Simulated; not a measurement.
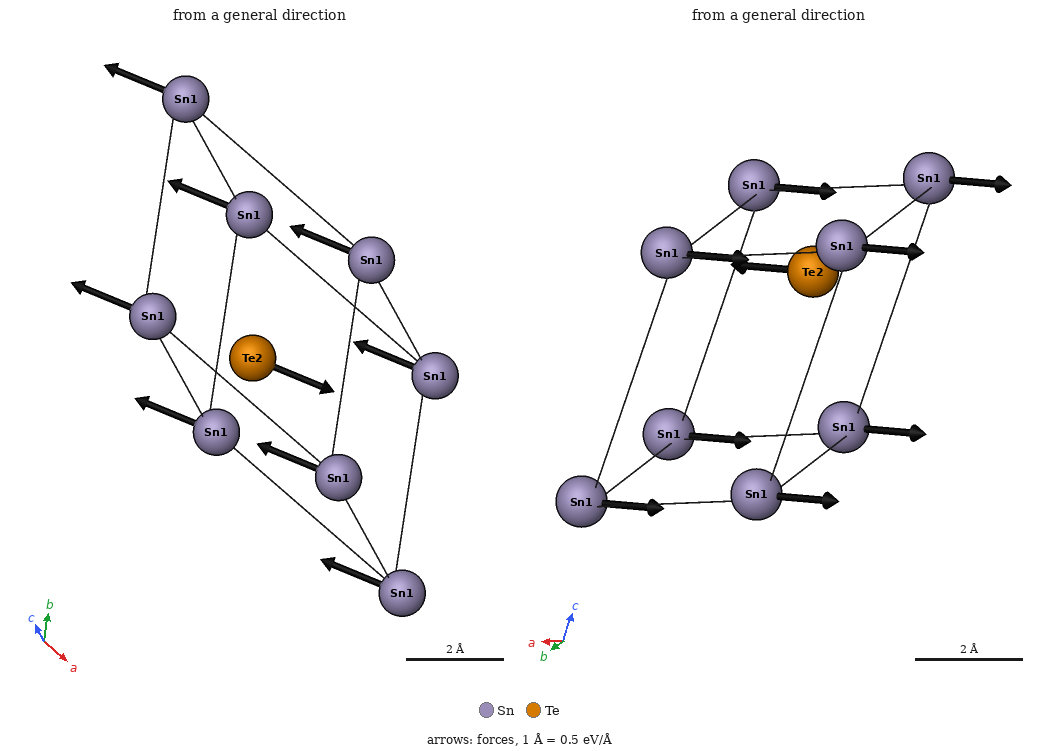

The figure gives a spheres-only picture of the atoms, viewed from two general directions. The cell (the run's own, in a reduced setting) is outlined; an atom on or near a face, edge or corner is repeated at each equivalent position. The arrows are the computed forces on the atoms.

System: SnTe. Theory: DFT PBE, scalar-relativistic, plane waves, PAW. Numerical settings: E_cut = 420 eV, k-points about 0.19 Å⁻¹ apart, Gaussian smearing of 0.05 eV, no spin polarisation.

Is the structure at rest?

Answer. No. The atoms still feel forces of up to about 0.69 eV/Å, far above a usual threshold of 0.01 to 0.03 eV/Å.

Where does the largest force act?

Answer. Sn1 and Te2, about 0.69 eV/Å.

It goes back to a structure listed in the Materials Project. The cell was then strained or its atoms displaced on purpose. A calculation with the program used it as input.

Cost: the PBE single point behind this (2 atoms in its input) took 1.7 min of wall time on one thread (processor not recorded). The command was `dft run input.yaml --threads 1 --pin off --max-ram 1331MiB --backend cpu --events-out ev --progress --plain --runs-dir out`. The program was a development build.
